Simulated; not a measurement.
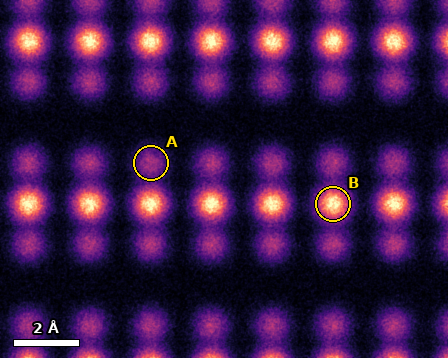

HAADF-like image of FeSi2 (P4/mmm, No. 123) along [110]. Simulation: incoherent imaging, intensity Z^1.6 per atom, probe width 0.78 Å, thin sample. The display is stretched by a gamma of 0.8; percentages refer to the linear signal. Shot noise was added. Atomic positions: a calculation's starting geometry.

Space group P4/mmm (No. 123). a = 2.690 Å, b = 2.690 Å, c = 5.080 Å, α = 90.00°, β = 90.00°, γ = 90.00°
```json
{"atom": "Fe", "site": "1a", "symmetry": "4/mmm", "x": "0.0000", "y": "0.0000", "z": "0.0000"}
{"atom": "Si", "site": "2h", "symmetry": "4mm", "x": "0.5000", "y": "0.5000", "z": "0.2500"}
```

> Name the elements in each circled column.

A: Si (1 Si per 3.80 Å along the beam; about 35 % of the brightest peak). B: Fe (1 Fe per 3.80 Å along the beam; the brightest kind). Brightness is counted from the darkest point of the image.

The run behind this (6 atoms in its input) took 20 s of wall time on 2 threads (processor not recorded). The program was a development build.
